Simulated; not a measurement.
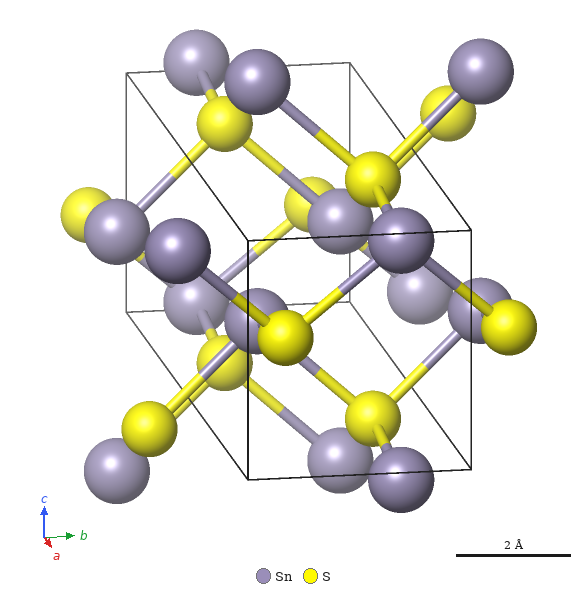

Structure drawing (ball-and-stick), viewed slightly off an axis. The simulation cell is outlined; an atom on or near a face, edge or corner is repeated at each equivalent position. Atoms of adjacent cells appear where they bond to atoms in the box.

```
CELL_PARAMETERS angstrom
11.82378 0.00000 0.00000
0.00000 3.98928 0.00000
0.00000 0.00000 4.34139
ATOMIC_POSITIONS crystal
Sn 0.11800 0.25000 0.11500
Sn 0.38200 0.75000 0.61500
Sn 0.61800 0.25000 0.38500
Sn 0.88200 0.75000 0.88500
S 0.85000 0.25000 0.47800
S 0.65000 0.75000 0.97800
S 0.35000 0.25000 0.02200
S 0.15000 0.75000 0.52200
```

The numbers come from DFT, PAW plane waves, r2SCAN, using cutoff 500 eV, k-mesh 3×7×6, cold smearing of 0.022 eV, no spin polarisation.

State the Bader charges by element.

Sn +1.02 e; S -1.02 e.

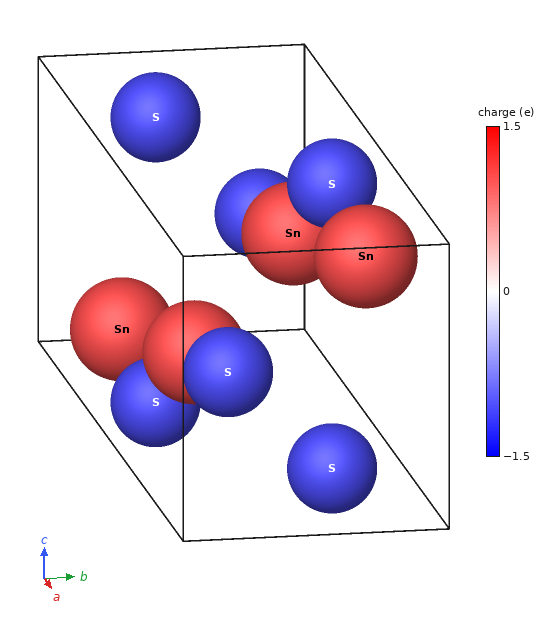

The atoms coloured by those charges.

Provenance: a structure as deposited in the Crystallography Open Database, scaled to 100.1 % of the listed volume; not relaxed. It was run through an electronic-structure code as a DFT input.

Cost: the run behind this (8 atoms in its input) took 2.1 min of wall time on one thread (processor not recorded). The program was a development build.
